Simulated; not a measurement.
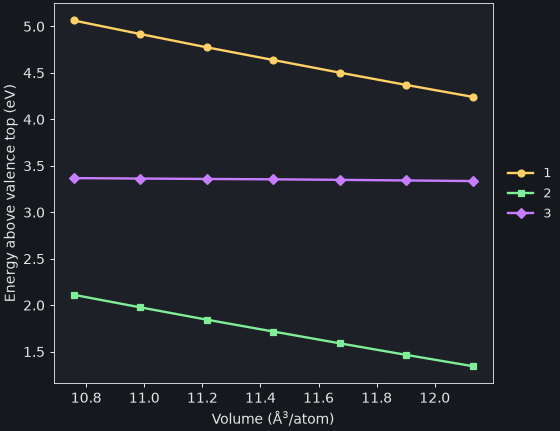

Lowest conduction level at each named k point, counted from the valence-band top at Γ. The curves are numbered.

System: zincblende GaN, space group F-43m, 2 atoms in the primitive cell. The cell is scaled uniformly. PBE, built-in PAW, no spin polarisation, no spin-orbit coupling, 10×10×10 k mesh, 420 eV cutoff.

Which curve belongs to which k point: L, X and Γ?

1 is L; 2 is Γ; 3 is X. Γ falls by 0.77 eV, X falls by 0.03 eV and L falls by 0.82 eV.

Which of these conduction levels is lowest, and does that change?

The lowest is the one at Γ, over the whole range, so among these points the gap stays direct.

LDA, GGA and most meta-GGA functionals understate gaps. The usual form of GaN is wurtzite.

Time and hardware: 7 timed runs behind this (PBE single point; inputs of 2 atoms) needed 1.2 to 2.8 s of wall time each (median 1.6 s), on one thread of Intel Xeon at 2.3 GHz. The hosts were shared, so the times are rough. The program was a development build.
